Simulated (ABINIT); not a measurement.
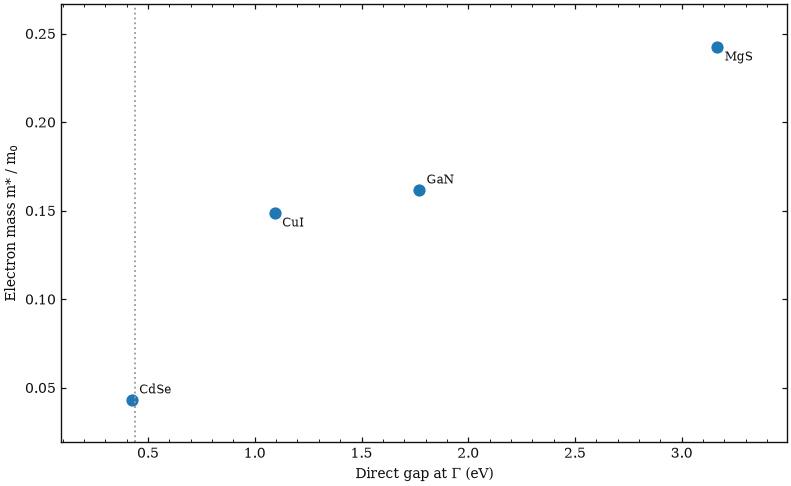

Electron mass at the conduction-band bottom at Γ (harmonic mean of the principal masses, from density-functional perturbation theory in ABINIT) against the direct gap on the same cell, functional and potentials, for zincblende compounds. No spin polarisation, no spin-orbit coupling; potentials: PseudoDojo NC SR LDA v0.4.1 standard, PseudoDojo NC SR PBE v0.4.1 standard and PseudoDojo NC SR PBEsol v0.4.1 standard.

| compound | functional | a (Å) | gap at Γ (eV) | m*/m0 |
| --- | --- | --- | --- | --- |
| CdSe | PBEsol | 6.141 | 0.423 | 0.043 |
| CuI | PBE | 6.063 | 1.093 | 0.149 |
| GaN | LDA | 4.507 | 1.769 | 0.162 |
| MgS | LDA | 5.666 | 3.166 | 0.243 |

GaAs (PBEsol, a = 5.654 Å) has a gap of 0.438 eV (dotted line). Estimate its electron mass.

Answer. The two-band k·p rule m0/m* = 1 + Ep/Eg turns each pair into an energy Ep: CdSe 9.3, CuI 6.3, GaN 9.2 and MgS 9.9 eV, with a median of 9.3 eV. Ep varies from compound to compound, so the gap fixes the mass only roughly. With the median, m*/m0 = 1/(1 + 9.3/0.438) = 0.045. The run gives 0.0254 (Ep = 16.8 eV), so the estimate is 78 % high.

This Ep is only what the two-band rule gives at this level of theory; tabulated Kane energies are larger. An understated gap makes such a mass too light. Spin-orbit coupling is left out, which matters for I, Se and As. The usual form of CdSe is wurtzite, though both occur. The usual form of GaN is wurtzite. The usual form of MgS is rocksalt.

Timing: 10 timed runs behind this (inputs of 2 atoms) took 16 s to 3.5 min of wall time each (median 37 s), on 1 to 4 threads or MPI ranks of various Arm Neoverse and Intel Xeon processors. Among them: LDA single point (2 runs), 16 to 19 s each on one thread; PBEsol single point (2 runs), 30 to 44 s each on 1 to 4 threads or MPI ranks; PBE single point, 2 min on one thread. Each time covers all that its run computed. The hosts were shared, so the times are rough.
